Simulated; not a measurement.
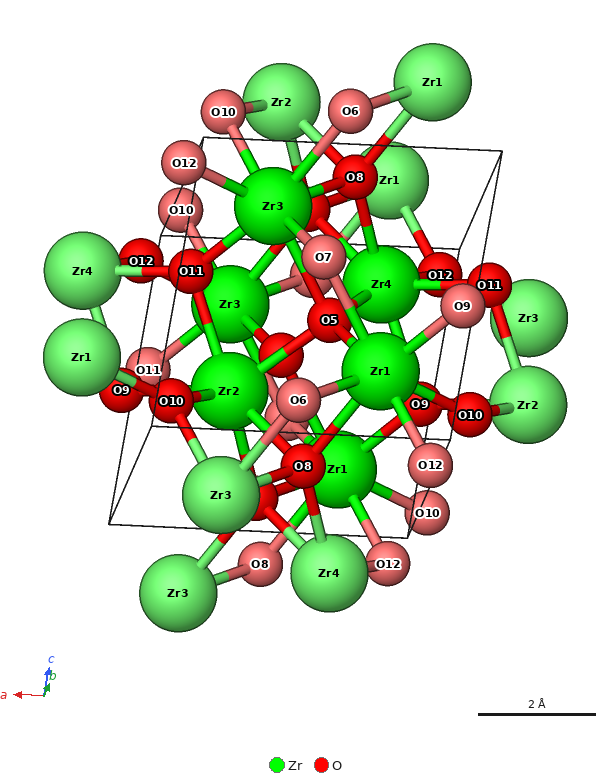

Fig. 1: The structure as given in the input (ball-and-stick view of the cell of the calculation, seen at an oblique angle; neighbours outside the cell are drawn fainter; atoms are numbered from 1 in the order of the input).

# ZrO2: geometry relaxation (part 1 of 3)

- system: ZrO2 (P2₁/c, 12 atoms in the cell)
- method: DFT, PBEsol, plane waves, PAW, no spin polarisation

The structure derives from an entry of the Crystallography Open Database. The geometry comes from this level: PBE. Figures and captions count atoms from 1; the log counts them from 0 in places.

## The program's output
```
Engine: dft, aarch64-unknown-linux-gnu
Pseudopotentials: kind: paw
Pseudopotential: Zr, paw, valence charge 12, recommended cutoff 420 eV (normal), Zr.paw
Pseudopotential: O, paw, valence charge 6, recommended cutoff 420 eV (normal), O.paw
Functional definition: PBEsol
  exchange = pbesol_x
  correlation = pbesol_c
Crystal: 12 atoms, lattice volume = 144.228 Å³
Basis set: ecut = 420 eV, 2845 PW (Γ), exchange–correlation on 72×72×72 points (8 copies of the dense FFT grid, shifted against one another)
Bands: 60, of which v1, the nominal top of the filled ones, is band 48 counted from 1 (47 counted from 0)
Symmetry: 4 space group operations
Space group: P21/c (ITA 14), of the structure as read, at distance tolerance 5.2e-5 Å
k-points: 30 of 64
Non-local potential: Zr, projectors of the file, l = 0: 3, l = 1: 2, l = 2: 2, l = 3: 2
Non-local potential: O, projectors of the file, l = 0: 2, l = 1: 2, l = 2: 1
PAW form: soft (Blöchl's): semilocal exchange-correlation on the pseudo side does not see the compensation charge
PAW frozen core: Zr, regenerated for the run's functional, and the local potential with it (the file was generated under x = pbe(κ = 0.804, μ = 0.2195149727645171), c = pbe(β = 0.06672455060314922))
PAW frozen core: O, regenerated for the run's functional, and the local potential with it (the file was generated under x = pbe(κ = 0.804, μ = 0.2195149727645171), c = pbe(β = 0.06672455060314922))
PAW one-centre angular grid: Zr, 590 points (default); XC on 64 Gauss nodes
PAW one-centre angular grid: O, 110 points (default); XC on 64 Gauss nodes
Initial density: superposition of atomic densities (neutral atoms: chi_scale 0, normalization atom), corrected by the library's trained network
Initial wavefunctions: pseudopotential atomic-orbital guess
Functional: x = pbesol(κ = 0.804, μ = 0.12345679012345678), c = pbesol(β = 0.046)
SCF iter   1: F=—  HF=-21023.089673 eV  |F-HF|=—  |Δ(HF+E_count)|=         —  Δρ=1.83e-2  dr2=3.99e-1  ethr=1.77e-3  ⟨swp⟩=5.3  Hψ=6731  notcnv=0  defer=9
preconditioner: auto → Resta (q_TF=auto, 2.549 Å⁻¹)  ε∞=4.1  [insulator: Δε(μ)=3.381 eV  Ē_g=16.434 eV  σ=0.020 eV  W_gap=1.00  n_scr=36 (ndim 8)  ℏωp=29.0 eV  f_vac=0.031  D(μ)=0.00/eV (n_scr^D=0)  ε∞_Penn≈4.1]
SCF iter   2: F=—  HF=-21023.001506 eV  |F-HF|=—  |Δ(HF+E_count)|=   8.82e-2  Δρ=5.17e-3  dr2=2.55e-2  ethr=4.15e-4  ⟨swp⟩=2.0  Hψ=3126  notcnv=0  defer=177
SCF iter   3: F=—  HF=-21022.996480 eV  |F-HF|=—  |Δ(HF+E_count)|=   5.03e-3  Δρ=1.75e-3  dr2=2.67e-3  ethr=2.66e-5  ⟨swp⟩=2.0  Hψ=2646  notcnv=0  defer=177
SCF iter   4: F=—  HF=-21022.996742 eV  |F-HF|=—  |Δ(HF+E_count)|=   2.62e-4  Δρ=3.76e-4  dr2=1.90e-4  ethr=2.79e-6  ⟨swp⟩=2.0  Hψ=3062  notcnv=0  defer=177
SCF iter   5: F=—  HF=-21022.996751 eV  |F-HF|=—  |Δ(HF+E_count)|=   8.90e-6  Δρ=1.93e-4  dr2=5.09e-5  ethr=1.98e-7  ⟨swp⟩=2.0  Hψ=2583  notcnv=0  defer=177
SCF iter   6: F=—  HF=-21022.996741 eV  |F-HF|=—  |Δ(HF+E_count)|=   1.00e-5  Δρ=3.78e-5  dr2=2.35e-6  ethr=5.30e-8  ⟨swp⟩=2.0  Hψ=2409  notcnv=0  defer=177
SCF iter   7: F=—  HF=-21022.996743 eV  |F-HF|=—  |Δ(HF+E_count)|=   2.06e-6  Δρ=1.01e-5  dr2=1.92e-7  ethr=2.45e-9  ⟨swp⟩=2.0  Hψ=2338  notcnv=0  defer=177
SCF iter   8: F=-21022.996743 eV  HF=-21022.996743 eV  |F-HF|=4.74e-9  |Δ(HF+E_count)|=   1.83e-7  Δρ=2.13e-6  dr2=7.66e-9  ethr=1.04e-10  ⟨swp⟩=8.0  Hψ=10722  notcnv=0
SCF 1 converged in 8 iterations: F = -21022.996743 eV  dr2 = 7.66e-9
  greatest PAW one-centre occupation: 0.996 electrons in one spin orbital (limit 2), on the Zr atom at site 2 (counted from 0), in its partial waves of l = 0
relax step   1: F+E_penalty+E_count = -21022.99674344 eV  Δ(F+E_penalty+E_count) = +0.000e0 eV  max|allowed force component| = 7.437e-2 eV/Å  Δτ_max = 0.0000 Å  P = -6.432 GPa  Ω = 144.228 Å³  (8 SCF iters, dr2 threshold 1.00e-7 eV, accepted)
Crystal: 12 atoms, lattice volume = 138.861 Å³
Basis set: ecut = 420 eV, 2711 PW (Γ), exchange–correlation on 72×72×72 points (8 copies of the dense FFT grid, shifted against one another)
Initial density: handed on by an earlier stage of this run
Initial wavefunctions: those handed on with the density
iter 1 solved again at ethr=3.21e-5 eV; its pass at ethr=3.10e-3 eV (dr2=3.08e-2 eV) is discarded
SCF iter   1: F=—  HF=-21023.106307 eV  |F-HF|=—  |Δ(HF+E_count)|=         —  Δρ=5.14e-3  dr2=3.16e-2  ethr=3.21e-5  ⟨swp⟩=4.7  Hψ=7499  notcnv=0  defer=7
preconditioner: auto → Resta (q_TF=auto, 2.566 Å⁻¹)  ε∞=4.1  [insulator: Δε(μ)=3.610 eV  Ē_g=16.768 eV  σ=0.020 eV  W_gap=1.00  n_scr=34 (ndim 8)  ℏωp=29.6 eV  f_vac=0.018  D(μ)=0.00/eV (n_scr^D=0)  ε∞_Penn≈4.1]
SCF iter   2: F=—  HF=-21023.098358 eV  |F-HF|=—  |Δ(HF+E_count)|=   7.95e-3  Δρ=1.86e-3  dr2=6.28e-3  ethr=3.21e-5  ⟨swp⟩=2.3  Hψ=3119  notcnv=0  defer=1
SCF iter   3: F=—  HF=-21023.097109 eV  |F-HF|=—  |Δ(HF+E_count)|=   1.25e-3  Δρ=9.93e-4  dr2=1.88e-3  ethr=6.55e-6  ⟨swp⟩=2.0  Hψ=2856  notcnv=0
SCF iter   4: F=—  HF=-21023.096869 eV  |F-HF|=—  |Δ(HF+E_count)|=   2.40e-4  Δρ=2.35e-4  dr2=8.72e-5  ethr=1.96e-6  ⟨swp⟩=2.2  Hψ=2715  notcnv=0
SCF iter   5: F=—  HF=-21023.096918 eV  |F-HF|=—  |Δ(HF+E_count)|=   4.89e-5  Δρ=5.36e-5  dr2=3.77e-6  ethr=9.08e-8  ⟨swp⟩=2.0  Hψ=2478  notcnv=0
SCF iter   6: F=—  HF=-21023.096922 eV  |F-HF|=—  |Δ(HF+E_count)|=   3.80e-6  Δρ=5.77e-5  dr2=3.88e-6  ethr=1.25e-9  ⟨swp⟩=10.0  Hψ=12634  notcnv=0
SCF iter   7: F=-21023.096921 eV  HF=-21023.096921 eV  |F-HF|=7.97e-8  |Δ(HF+E_count)|=   5.29e-7  Δρ=1.15e-5  dr2=1.80e-7  ethr=1.25e-9  ⟨swp⟩=7.1  Hψ=11848  notcnv=0
SCF 2 converged in 7 iterations: F = -21023.096921 eV  dr2 = 1.80e-7
  greatest PAW one-centre occupation: 0.996 electrons in one spin orbital (limit 2), on the Zr atom at site 3 (counted from 0), in its partial waves of l = 0
relax step   2: F+E_penalty+E_count = -21023.09692107 eV  Δ(F+E_penalty+E_count) = -1.002e-1 eV  max|allowed force component| = 7.962e-2 eV/Å  Δτ_max = 0.0117 Å  P = +1.983 GPa  Ω = 138.861 Å³  energy of the carried Pulay correction = +2.393e-2 eV  (7 SCF iters, dr2 threshold 1.20e-6 eV, accepted)
Crystal: 12 atoms, lattice volume = 140.103 Å³
Basis set: ecut = 420 eV, 2737 PW (Γ), exchange–correlation on 72×72×72 points (8 copies of the dense FFT grid, shifted against one another)
iter 1 solved again at ethr=2.40e-6 eV; its pass at ethr=3.10e-3 eV (dr2=2.30e-3 eV) is discarded
SCF iter   1: F=—  HF=-21023.100248 eV  |F-HF|=—  |Δ(HF+E_count)|=         —  Δρ=1.31e-3  dr2=1.87e-3  ethr=2.40e-6  ⟨swp⟩=2.2  Hψ=7547  notcnv=0  defer=1
preconditioner: auto → Resta (q_TF=auto, 2.562 Å⁻¹)  ε∞=4.1  [insulator: Δε(μ)=3.634 eV  Ē_g=16.704 eV  σ=0.020 eV  W_gap=1.00  n_scr=34 (ndim 8)  ℏωp=29.4 eV  f_vac=0.026  D(μ)=0.00/eV (n_scr^D=0)  ε∞_Penn≈4.1]
SCF iter   2: F=—  HF=-21023.099822 eV  |F-HF|=—  |Δ(HF+E_count)|=   4.26e-4  Δρ=5.42e-4  dr2=3.88e-4  ethr=1.94e-6  ⟨swp⟩=2.1  Hψ=2762  notcnv=0
SCF iter   3: F=—  HF=-21023.099776 eV  |F-HF|=—  |Δ(HF+E_count)|=   4.59e-5  Δρ=2.71e-4  dr2=1.08e-4  ethr=4.04e-7  ⟨swp⟩=2.4  Hψ=2867  notcnv=0
SCF iter   4: F=—  HF=-21023.099770 eV  |F-HF|=—  |Δ(HF+E_count)|=   6.41e-6  Δρ=6.87e-5  dr2=7.97e-6  ethr=1.12e-7  ⟨swp⟩=2.0  Hψ=2585  notcnv=0
SCF iter   5: F=—  HF=-21023.099774 eV  |F-HF|=—  |Δ(HF+E_count)|=   4.04e-6  Δρ=4.51e-5  dr2=2.45e-6  ethr=8.30e-9  ⟨swp⟩=2.0  Hψ=2640  notcnv=0
SCF iter   6: F=-21023.099774 eV  HF=-21023.099774 eV  |F-HF|=6.28e-8  |Δ(HF+E_count)|=   2.32e-7  Δρ=1.36e-5  dr2=2.05e-7  ethr=1.25e-9  ⟨swp⟩=9.0  Hψ=11631  notcnv=0
SCF 3 converged in 6 iterations: F = -21023.099774 eV  dr2 = 2.05e-7
relax step   3: F+E_penalty+E_count = -21023.09977395 eV  Δ(F+E_penalty+E_count) = -2.853e-3 eV  max|allowed force component| = 3.193e-2 eV/Å  Δτ_max = 0.0056 Å  P = +0.020 GPa  Ω = 140.103 Å³  energy of the carried Pulay correction = +1.831e-2 eV  (6 SCF iters, dr2 threshold 1.20e-6 eV, accepted)
Crystal: 12 atoms, lattice volume = 140.115 Å³
Basis set: ecut = 420 eV, 2739 PW (Γ), exchange–correlation on 72×72×72 points (8 copies of the dense FFT grid, shifted against one another)
iter 1 solved again at ethr=8.10e-8 eV; its pass at ethr=3.10e-3 eV (dr2=7.78e-5 eV) is discarded
SCF iter   1: F=—  HF=-21023.100390 eV  |F-HF|=—  |Δ(HF+E_count)|=         —  Δρ=3.52e-4  dr2=7.65e-5  ethr=8.10e-8  ⟨swp⟩=3.2  Hψ=7803  notcnv=0
preconditioner: auto → Resta (q_TF=auto, 2.562 Å⁻¹)  ε∞=4.1  [insulator: Δε(μ)=3.622 eV  Ē_g=16.702 eV  σ=0.020 eV  W_gap=1.00  n_scr=34 (ndim 8)  ℏωp=29.4 eV  f_vac=0.024  D(μ)=0.00/eV (n_scr^D=0)  ε∞_Penn≈4.1]
SCF iter   2: F=—  HF=-21023.100397 eV  |F-HF|=—  |Δ(HF+E_count)|=   6.95e-6  Δρ=1.85e-4  dr2=2.23e-5  ethr=7.97e-8  ⟨swp⟩=2.5  Hψ=2783  notcnv=0
SCF iter   3: F=—  HF=-21023.100399 eV  |F-HF|=—  |Δ(HF+E_count)|=   2.35e-6  Δρ=8.32e-5  dr2=7.65e-6  ethr=2.32e-8  ⟨swp⟩=2.0  Hψ=2619  notcnv=0
SCF iter   4: F=-21023.100398 eV  HF=-21023.100398 eV  |F-HF|=4.99e-8  |Δ(HF+E_count)|=   1.09e-6  Δρ=1.46e-5  dr2=2.26e-7  ethr=2.74e-10  ⟨swp⟩=7.1  Hψ=12407  notcnv=0
SCF 4 converged in 4 iterations: F = -21023.100398 eV  dr2 = 2.26e-7
relax step   4: F+E_penalty+E_count = -21023.10039840 eV  Δ(F+E_penalty+E_count) = -6.245e-4 eV  max|allowed force component| = 2.619e-2 eV/Å  Δτ_max = 0.0028 Å  P = -0.103 GPa  Ω = 140.115 Å³  energy of the carried Pulay correction = +1.826e-2 eV  (4 SCF iters, dr2 threshold 2.63e-7 eV, accepted)
Crystal: 12 atoms, lattice volume = 140.012 Å³
Basis set: ecut = 420 eV, 2735 PW (Γ), exchange–correlation on 72×72×72 points (8 copies of the dense FFT grid, shifted against one another)
iter 1 solved again at ethr=1.30e-6 eV; its pass at ethr=3.10e-3 eV (dr2=1.25e-3 eV) is discarded
SCF iter   1: F=—  HF=-21023.102420 eV  |F-HF|=—  |Δ(HF+E_count)|=         —  Δρ=1.29e-3  dr2=1.32e-3  ethr=1.30e-6  ⟨swp⟩=3.0  Hψ=6790  notcnv=0  defer=2
preconditioner: auto → Resta (q_TF=auto, 2.562 Å⁻¹)  ε∞=4.1  [insulator: Δε(μ)=3.599 eV  Ē_g=16.705 eV  σ=0.020 eV  W_gap=1.00  n_scr=34 (ndim 8)  ℏωp=29.4 eV  f_vac=0.024  D(μ)=0.00/eV (n_scr^D=0)  ε∞_Penn≈4.1]
SCF iter   2: F=—  HF=-21023.102366 eV  |F-HF|=—  |Δ(HF+E_count)|=   5.46e-5  Δρ=7.48e-4  dr2=4.78e-4  ethr=1.30e-6  ⟨swp⟩=1.2  Hψ=1806  notcnv=0
SCF iter   3: F=—  HF=-21023.102392 eV  |F-HF|=—  |Δ(HF+E_count)|=   2.64e-5  Δρ=4.06e-4  dr2=2.02e-4  ethr=4.97e-7  ⟨swp⟩=2.0  Hψ=2615  notcnv=0
SCF iter   4: F=—  HF=-21023.102353 eV  |F-HF|=—  |Δ(HF+E_count)|=   3.90e-5  Δρ=5.28e-5  dr2=1.92e-6  ethr=2.10e-7  ⟨swp⟩=2.0  Hψ=2484  notcnv=0
SCF iter   5: F=—  HF=-21023.102355 eV  |F-HF|=—  |Δ(HF+E_count)|=   2.33e-6  Δρ=1.48e-5  dr2=2.39e-7  ethr=2.00e-9  ⟨swp⟩=2.0  Hψ=2760  notcnv=0
SCF iter   6: F=-21023.102355 eV  HF=-21023.102355 eV  |F-HF|=5.77e-8  |Δ(HF+E_count)|=   5.54e-8  Δρ=8.20e-6  dr2=7.50e-8  ethr=1.89e-10  ⟨swp⟩=8.7  Hψ=10834  notcnv=0
SCF 5 converged in 6 iterations: F = -21023.102355 eV  dr2 = 7.50e-8
relax step   5: F+E_penalty+E_count = -21023.10235531 eV  Δ(F+E_penalty+E_count) = -1.957e-3 eV  max|allowed force component| = 1.819e-2 eV/Å  Δτ_max = 0.0208 Å  P = -0.102 GPa  Ω = 140.012 Å³  energy of the carried Pulay correction = +1.872e-2 eV  (6 SCF iters, dr2 threshold 1.81e-7 eV, accepted)
Crystal: 12 atoms, lattice volume = 139.786 Å³
iter 1 solved again at ethr=2.69e-6 eV; its pass at ethr=3.10e-3 eV (dr2=2.58e-3 eV) is discarded
SCF iter   1: F=—  HF=-21023.104916 eV  |F-HF|=—  |Δ(HF+E_count)|=         —  Δρ=1.85e-3  dr2=2.75e-3  ethr=2.69e-6  ⟨swp⟩=3.4  Hψ=7010  notcnv=0  defer=2
preconditioner: auto → Resta (q_TF=auto, 2.563 Å⁻¹)  ε∞=4.1  [insulator: Δε(μ)=3.590 eV  Ē_g=16.708 eV  σ=0.020 eV  W_gap=1.00  n_scr=34 (ndim 8)  ℏωp=29.5 eV  f_vac=0.023  D(μ)=0.00/eV (n_scr^D=0)  ε∞_Penn≈4.1]
SCF iter   2: F=—  HF=-21023.104755 eV  |F-HF|=—  |Δ(HF+E_count)|=   1.61e-4  Δρ=1.07e-3  dr2=9.85e-4  ethr=2.69e-6  ⟨swp⟩=1.2  Hψ=1807  notcnv=0  defer=1
SCF iter   3: F=—  HF=-21023.104748 eV  |F-HF|=—  |Δ(HF+E_count)|=   6.82e-6  Δρ=3.70e-4  dr2=1.64e-4  ethr=1.03e-6  ⟨swp⟩=2.1  Hψ=2474  notcnv=0  defer=1
SCF iter   4: F=—  HF=-21023.104699 eV  |F-HF|=—  |Δ(HF+E_count)|=   4.97e-5  Δρ=7.30e-5  dr2=4.50e-6  ethr=1.71e-7  ⟨swp⟩=2.0  Hψ=2729  notcnv=0  defer=1
SCF iter   5: F=—  HF=-21023.104702 eV  |F-HF|=—  |Δ(HF+E_count)|=   2.93e-6  Δρ=2.29e-5  dr2=6.18e-7  ethr=4.68e-9  ⟨swp⟩=2.0  Hψ=2640  notcnv=0  defer=1
SCF iter   6: F=-21023.104702 eV  HF=-21023.104702 eV  |F-HF|=1.01e-7  |Δ(HF+E_count)|=   1.06e-7  Δρ=1.26e-5  dr2=1.86e-7  ethr=2.39e-10  ⟨swp⟩=9.0  Hψ=11167  notcnv=0
SCF 6 converged in 6 iterations: F = -21023.104702 eV  dr2 = 1.86e-7
relax step   6: F+E_penalty+E_count = -21023.10470169 eV  Δ(F+E_penalty+E_count) = -2.346e-3 eV  max|allowed force component| = 9.411e-3 eV/Å  Δτ_max = 0.0289 Å  P = -0.009 GPa  Ω = 139.786 Å³  energy of the carried Pulay correction = +1.974e-2 eV  (6 SCF iters, dr2 threshold 2.29e-7 eV, accepted)
Crystal: 12 atoms, lattice volume = 139.733 Å³
iter 1 solved again at ethr=2.28e-7 eV; its pass at ethr=3.10e-3 eV (dr2=2.18e-4 eV) is discarded
SCF iter   1: F=—  HF=-21023.105101 eV  |F-HF|=—  |Δ(HF+E_count)|=         —  Δρ=5.45e-4  dr2=2.41e-4  ethr=2.28e-7  ⟨swp⟩=4.0  Hψ=7604  notcnv=0  defer=2
preconditioner: auto → Resta (q_TF=auto, 2.563 Å⁻¹)  ε∞=4.1  [insulator: Δε(μ)=3.588 eV  Ē_g=16.708 eV  σ=0.020 eV  W_gap=1.00  n_scr=34 (ndim 8)  ℏωp=29.5 eV  f_vac=0.023  D(μ)=0.00/eV (n_scr^D=0)  ε∞_Penn≈4.1]
SCF iter   2: F=—  HF=-21023.105087 eV  |F-HF|=—  |Δ(HF+E_count)|=   1.37e-5  Δρ=3.18e-4  dr2=8.79e-5  ethr=2.28e-7  ⟨swp⟩=1.2  Hψ=1809  notcnv=0
SCF iter   3: F=—  HF=-21023.105066 eV  |F-HF|=—  |Δ(HF+E_count)|=   2.14e-5  Δρ=8.40e-5  dr2=8.38e-6  ethr=9.16e-8  ⟨swp⟩=2.6  Hψ=2653  notcnv=0
SCF iter   4: F=—  HF=-21023.105067 eV  |F-HF|=—  |Δ(HF+E_count)|=   6.15e-7  Δρ=2.08e-5  dr2=3.59e-7  ethr=8.73e-9  ⟨swp⟩=2.0  Hψ=2715  notcnv=0
SCF iter   5: F=—  HF=-21023.105067 eV  |F-HF|=—  |Δ(HF+E_count)|=   2.67e-7  Δρ=5.28e-6  dr2=3.19e-8  ethr=3.74e-10  ⟨swp⟩=2.0  Hψ=2639  notcnv=0
SCF iter   6: F=-21023.105067 eV  HF=-21023.105067 eV  |F-HF|=1.21e-8  |Δ(HF+E_count)|=   1.29e-8  Δρ=3.82e-6  dr2=1.66e-8  ethr=1.80e-11  ⟨swp⟩=8.0  Hψ=10255  notcnv=0
SCF 7 converged in 6 iterations: F = -21023.105067 eV  dr2 = 1.66e-8
relax step   7: F+E_penalty+E_count = -21023.10506685 eV  Δ(F+E_penalty+E_count) = -3.652e-4 eV  max|allowed force component| = 1.557e-3 eV/Å  Δτ_max = 0.0088 Å  P = +0.001 GPa  Ω = 139.733 Å³  energy of the carried Pulay correction = +1.998e-2 eV  (6 SCF iters, dr2 threshold 1.73e-8 eV, accepted)
Initial wavefunctions: pseudopotential atomic-orbital guess (no wavefunctions were taken with the density)
iter 1 solved again at ethr=2.98e-8 eV; its pass at ethr=3.10e-3 eV (dr2=2.86e-5 eV) is discarded
```

Timing: the PBEsol relaxation behind this (12 atoms in its input) took 80 s of wall time on 4 threads of Arm Neoverse N1, with a peak memory of 0.64 GiB. The command was `dft run input.yaml --threads 4 --pin off --max-ram 7372MiB --backend cpu --events-out ev --progress --plain --runs-dir out`. The host was shared with other jobs. The program was a development build.
